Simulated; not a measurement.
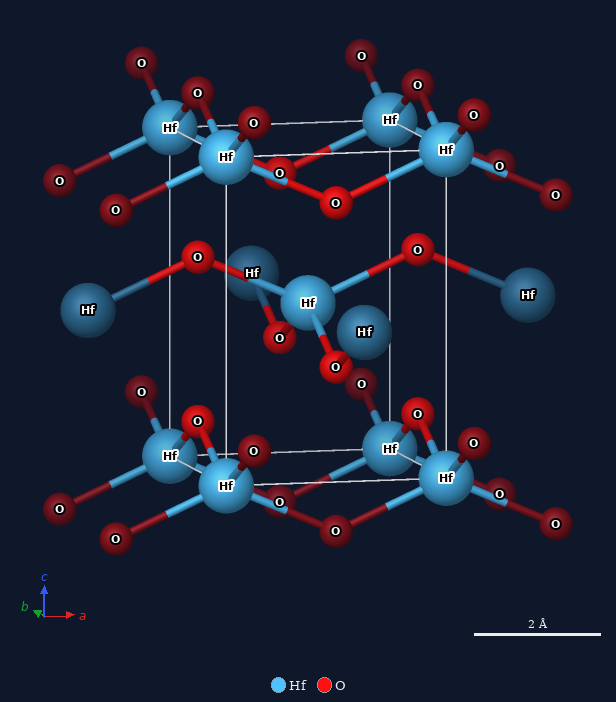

*The structure (ball-and-stick view of the cell of the calculation, seen slightly off an axis; neighbours outside the cell are drawn fainter). An atom can appear more than once, as a periodic image.*

**HfO$_{2}$: single-point calculation**

System: HfO$_{2}$ (P4₂/nmc, 6 atoms in the cell).
Method: DFT, PBE, plane waves, PAW, no spin polarisation.

The structure derives from a Materials Project entry. Some settings of this run were made unusual or wrong on purpose.

## Output
```
Engine: dft, aarch64-unknown-linux-gnu
Pseudopotentials: kind: paw
Pseudopotential: Hf, paw, valence charge 26, recommended cutoff 420 eV (normal), Hf.paw
Pseudopotential: O, paw, valence charge 6, recommended cutoff 420 eV (normal), O.paw
Functional definition: PBE
  parameter kappa = 0.804
  parameter beta = 0.06672455060314922
  exchange = pbe_x(kappa = kappa, mu = beta*pi^2/3)
  correlation = pbe_c(beta = beta)
Crystal: 6 atoms, lattice volume = 68.384 Å³
Basis set: ecut = 420 eV, 1321 PW (Γ), exchange–correlation on 50×50×72 points (8 copies of the dense FFT grid, shifted against one another)
Bands: 46, of which v1, the nominal top of the filled ones, is band 38 counted from 1 (37 counted from 0)
Symmetry: 16 space group operations
Space group: P42/nmc (ITA 137), of the structure as read, at distance tolerance 4.1e-5 Å
k-points: 30 of 144
Non-local potential: Hf, projectors of the file, l = 0: 3, l = 1: 2, l = 2: 2, l = 3: 3
Non-local potential: O, projectors of the file, l = 0: 2, l = 1: 2, l = 2: 1
PAW form: soft (Blöchl's): semilocal exchange-correlation on the pseudo side does not see the compensation charge
PAW one-centre angular grid: Hf, 590 points (default); XC on 64 Gauss nodes
PAW one-centre angular grid: O, 110 points (default); XC on 64 Gauss nodes
Initial density: superposition of atomic densities (neutral atoms: chi_scale 0, normalization atom), corrected by the library's trained network
Initial wavefunctions: pseudopotential atomic-orbital guess
Functional: x = pbe(κ = 0.804, μ = 0.2195149727645171), c = pbe(β = 0.06672455060314922)
SCF iter   1: F=—  HF=-33722.282812 eV  |F-HF|=—  |Δ(HF+E_count)|=         —  Δρ=2.36e-3  dr2=1.14e-3  ethr=1.77e-3  ⟨swp⟩=5.8  Hψ=4477  notcnv=0
preconditioner: auto → Resta (q_TF=auto, 2.777 Å⁻¹)  ε∞=5.4  [insulator: Δε(μ)=4.601 eV  Ē_g=18.252 eV  σ=0.050 eV  W_gap=1.00  n_scr=28 (ndim 8)  ℏωp=38.1 eV  f_vac=0.054  D(μ)=0.00/eV (n_scr^D=0)  ε∞_Penn≈5.4]
SCF iter   2: F=—  HF=-33722.284495 eV  |F-HF|=—  |Δ(HF+E_count)|=   1.68e-3  Δρ=1.36e-3  dr2=4.08e-4  ethr=1.49e-6  ⟨swp⟩=3.0  Hψ=2800  notcnv=0
SCF iter   3: F=—  HF=-33722.285203 eV  |F-HF|=—  |Δ(HF+E_count)|=   7.07e-4  Δρ=4.75e-4  dr2=1.02e-4  ethr=5.36e-7  ⟨swp⟩=2.0  Hψ=2314  notcnv=0
automatic band count: iteration 3 solves 45 bands in place of 46: the levels show a gap, and the empty bands left out lie too high to hold charge; the band table lists the bands solved (type scf.n_extra_bands for more)
SCF iter   4: F=—  HF=-33722.285198 eV  |F-HF|=—  |Δ(HF+E_count)|=   4.09e-6  Δρ=1.33e-4  dr2=8.16e-6  ethr=1.34e-7  ⟨swp⟩=2.0  Hψ=2191  notcnv=0
SCF iter   5: F=—  HF=-33722.285368 eV  |F-HF|=—  |Δ(HF+E_count)|=   1.69e-4  Δρ=4.85e-5  dr2=1.17e-6  ethr=1.07e-8  ⟨swp⟩=2.1  Hψ=2222  notcnv=0
SCF iter   6: F=—  HF=-33722.285364 eV  |F-HF|=—  |Δ(HF+E_count)|=   3.58e-6  Δρ=1.79e-5  dr2=1.81e-7  ethr=1.54e-9  ⟨swp⟩=2.0  Hψ=2417  notcnv=0
SCF iter   7: F=—  HF=-33722.285364 eV  |F-HF|=—  |Δ(HF+E_count)|=   2.79e-7  Δρ=7.86e-6  dr2=2.40e-8  ethr=2.38e-10  ⟨swp⟩=2.1  Hψ=2445  notcnv=0
SCF iter   8: F=—  HF=-33722.285364 eV  |F-HF|=—  |Δ(HF+E_count)|=   2.42e-8  Δρ=1.41e-6  dr2=7.82e-10  ethr=3.16e-11  ⟨swp⟩=2.0  Hψ=2305  notcnv=0
SCF iter   9: F=—  HF=-33722.285364 eV  |F-HF|=—  |Δ(HF+E_count)|=  7.28e-10  Δρ=5.65e-7  dr2=2.03e-10  ethr=1.03e-12  ⟨swp⟩=2.5  Hψ=2481  notcnv=0
SCF iter  10: F=—  HF=-33722.285364 eV  |F-HF|=—  |Δ(HF+E_count)|=  2.18e-10  Δρ=1.14e-7  dr2=9.25e-12  ethr=2.67e-13 (applied; sched 1.00e-12)  ⟨swp⟩=2.0  Hψ=2439  notcnv=0  defer=3
SCF iter  11: F=—  HF=-33722.285364 eV  |F-HF|=—  |Δ(HF+E_count)|=  1.46e-11  Δρ=4.28e-8  dr2=1.44e-12  ethr=1.22e-14 (applied; sched 1.00e-12)  ⟨swp⟩=2.0  Hψ=2409  notcnv=0  defer=48
SCF iter  12: F=—  HF=-33722.285364 eV  |F-HF|=—  |Δ(HF+E_count)|=  7.28e-12  Δρ=7.82e-9  dr2=3.11e-14  ethr=1.90e-15 (applied; sched 1.00e-12)  ⟨swp⟩=2.0  Hψ=2183  notcnv=0  defer=48
SCF iter  13: F=—  HF=-33722.285364 eV  |F-HF|=—  |Δ(HF+E_count)|=  7.28e-12  Δρ=1.61e-9  dr2=8.61e-16  ethr=4.09e-17 (applied; sched 1.00e-12)  ⟨swp⟩=2.0  Hψ=2441  notcnv=0  defer=48
SCF iter  14: F=—  HF=-33722.285364 eV  |F-HF|=—  |Δ(HF+E_count)|=    0.00e0  Δρ=2.35e-10  dr2=2.29e-17  ethr=1.13e-18 (applied; sched 1.00e-12)  ⟨swp⟩=2.0  Hψ=2442  notcnv=0  defer=48
SCF iter  15: F=—  HF=-33722.285364 eV  |F-HF|=—  |Δ(HF+E_count)|=    0.00e0  Δρ=3.43e-11  dr2=5.65e-19  ethr=9.19e-19 (applied; sched 1.00e-12)  ⟨swp⟩=1.0  Hψ=1302  notcnv=0  defer=48
SCF iter  16: F=—  HF=-33722.285364 eV  |F-HF|=—  |Δ(HF+E_count)|=    0.00e0  Δρ=8.62e-12  dr2=3.93e-20  ethr=9.19e-19 (applied; sched 1.00e-12)  ⟨swp⟩=1.0  Hψ=1302  notcnv=0  defer=48
SCF iter  17: F=—  HF=-33722.285364 eV  |F-HF|=—  |Δ(HF+E_count)|=    0.00e0  Δρ=4.21e-12  dr2=7.30e-21  ethr=1.00e-12  ⟨swp⟩=3.7  Hψ=1947  notcnv=0
SCF iter  18: F=-33722.285364 eV  HF=-33722.285364 eV  |F-HF|=1.46e-11  |Δ(HF+E_count)|=    0.00e0  Δρ=1.68e-12  dr2=1.12e-21  ethr=1.00e-12  ⟨swp⟩=1.0  Hψ=1470  notcnv=0
SCF 1 converged in 18 iterations: F = -33722.285364 eV  dr2 = 1.12e-21
  greatest PAW one-centre occupation: 0.999 electrons in one spin orbital (limit 2), on the Hf atom at site 1 (counted from 0), in its partial waves of l = 0
```

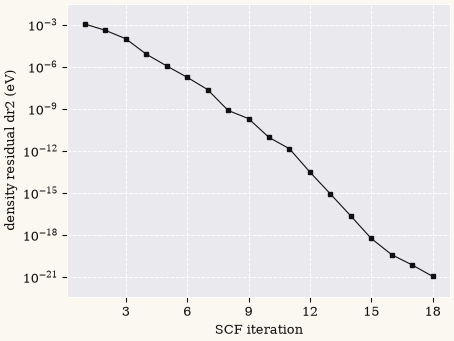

*Convergence of the self-consistent field: density residual dr2 against the SCF iteration.*

The residual falls at every step.

```
SCF converged after 18 iterations
Free energy (F): -33722.285364 eV
Harris-Foulkes:  -33722.285364 eV  (|F-HF|=1.46e-11)
Internal energy: -33722.285364 eV  (E = F + TS)
E sigma→0 (E₀):  -33722.285364 eV
Fermi energy:    16.724604 eV
--- Per-component energies (eV) ---
  E_band       = 33.124318
  E_kinetic    = 1553.684679
  E_local      = -12034.874347  (includes V_loc(G=0)·N_el)
  E_nonlocal   = -2291.707046
  E_hartree    = 5508.602442
  E_xc         = -897.640422
  E_vxc        = -912.252036  (∫ρ·V_xc dr)
  E_paw        = -14490.016718  (= ΣΔE_a)
  E_vpaw       = 2701.058153  (= ΣTr[D̂ρ^β])
  E_aug_tail   = 0.010030  (compensation charges beyond the density's cutoff)
  E_ewald      = -11070.343982
  E_smearing   = -0.000000  (= −TS)
  E_closure    = -0.000000  (closes the sum)
  Σ components = -33722.285364   (vs F -33722.285364, Δ=0.00e0)
--- Forces (eV/Å), atoms counted from 1 ---
  atom   1  Hf    -0.00000000     0.00000000     0.00000000
  atom   2  Hf     0.00000000     0.00000000    -0.00000000
  atom   3  O     -0.00000000     0.00000000     1.82085370
  atom   4  O      0.00000000     0.00000000    -1.82085370
  atom   5  O     -0.00000000     0.00000000    -1.82085370
  atom   6  O      0.00000000     0.00000000     1.82085370
  max |Σ_I F_I| component: 0.00e0 eV/Å
--- Stress (GPa, compression-positive) ---
       16.398959      -0.000000       0.000000
       -0.000000      16.398959       0.000000
        0.000000       0.000000      17.984098
  P = ⅓ Tr σ = 16.9273 GPa (169.273 kbar)
--- Band table (eV; the first three rows and the last of 30) ---
  k-point 0: bands = ["-45.7239", "-45.7109", "-14.8393", "-14.5166", "-14.5080", "-14.5080", "-14.4185", "-14.4185", "-3.6699", "-2.4887", "-2.0342", "-2.0064", "4.4367", "4.4367", "4.4412", "4.4412", "4.4483", "4.4653", "4.4818", "4.4818", "4.4833", "4.4871", "4.4878", "4.4878", "4.4988", "4.5918", "9.5663", "9.9252", "10.2979", "10.2979", "12.0105", "12.0105", "12.4860", "12.4860", "12.5387", "13.7588", "13.7588", "14.0884", "19.0239", "19.4735", "19.7695", "20.2963", "23.0438", "23.0467", "23.5408"]
  k-point 1: bands = ["-45.7220", "-45.7128", "-14.7949", "-14.5670", "-14.4951", "-14.4951", "-14.4316", "-14.4316", "-3.4721", "-2.3982", "-2.3945", "-1.9823", "4.4364", "4.4364", "4.4437", "4.4437", "4.4485", "4.4685", "4.4719", "4.4773", "4.4773", "4.4839", "4.4900", "4.4900", "4.5114", "4.5768", "9.8921", "10.4201", "10.4201", "10.4892", "11.4908", "11.4908", "11.9880", "12.9058", "12.9058", "13.3416", "13.7821", "13.7821", "19.1846", "19.8681", "20.0784", "20.2142", "22.6973", "23.6019", "23.6019"]
  k-point 2: bands = ["-45.7174", "-45.7174", "-14.6840", "-14.6840", "-14.4670", "-14.4670", "-14.4598", "-14.4598", "-2.9690", "-2.9690", "-2.1782", "-2.1782", "4.4367", "4.4367", "4.4458", "4.4458", "4.4552", "4.4552", "4.4740", "4.4740", "4.4761", "4.4761", "4.4909", "4.4909", "4.5425", "4.5425", "10.6631", "10.6631", "10.8459", "10.8459", "11.0349", "11.0349", "11.8269", "11.8269", "13.1431", "13.1431", "13.8039", "13.8039", "19.6037", "19.6037", "20.6464", "20.6464", "22.5702", "22.5702", "23.7611"]
  k-point 29: bands = ["-45.7066", "-45.7066", "-14.8167", "-14.8167", "-14.8167", "-14.8167", "-14.5854", "-14.5854", "-1.5865", "-1.5865", "-1.5865", "-1.5865", "4.3819", "4.3819", "4.3922", "4.3922", "4.4209", "4.4209", "4.4209", "4.4209", "4.4523", "4.4523", "4.5481", "4.5481", "4.5481", "4.5481", "9.6999", "9.6999", "10.2831", "10.2831", "11.5395", "11.5395", "12.4829", "12.4829", "12.4829", "12.4829", "13.4652", "13.4652", "19.8421", "19.8421", "20.9761", "20.9761", "20.9761", "20.9761", "22.1982"]
```

This output came from the following input.

## The input
```yaml
crystal:
  lattice:
    - [3.6043047991, 0.0, 0.0]
    - [0.0, 3.6043047991, 0.0]
    - [0.0, 0.0, 5.2639673039]
  atoms:
    - { symbol: Hf, position: [0.5, 0.5, 0.5] }
    - { symbol: Hf, position: [0.0, 0.0, 0.0] }
    - { symbol: O, position: [0.0, 0.5, 0.6505086666] }
    - { symbol: O, position: [0.5, 0.0, 0.8494913334] }
    - { symbol: O, position: [0.5, 0.0, 0.3494913334] }
    - { symbol: O, position: [0.0, 0.5, 0.1505086666] }
basis:
  ecutwfc: 420
kpoints:
  mp_grid: { grid: [6, 6, 4] }
hamiltonian:
  xc: pbe
scf:
  occupations: { method: gaussian, width: 0.05 }
  convergence: { dr2_threshold: 1.0e-20 }
  max_iter: 75
output:
  forces: true
  eigenvalues: true
  stress: true
```

Launched with:
```bash
dft run input.yaml --threads 2 --pin off --max-ram 5120MiB --backend cpu --events-out ev --progress --plain --runs-dir out
```

## Outcome

| quantity | value |
| --- | --- |
| outcome | converged |
| space group (tolerance 0.01 Å) | P4₂/nmc (137) |
| electrons treated | 76 |
| free energy | −33722.2854 eV |
| Fermi energy | 16.725 eV |
| gap on the k-point mesh | 4.60 eV |
| pressure | 16.93 GPa |
| largest force (length of the vector) | 1.821 eV/Å |
| hardware | 2 threads of Arm Neoverse V2, 24 GiB of memory available, shared host |
| wall time | 4.4 s (CPU time 8.5 s) |
| peak memory | 0.37 GiB |

A setting was made wrong on purpose: an extremely tight threshold (`scf.convergence.dr2_threshold`). The threshold was met all the same, at the cost of more iterations.
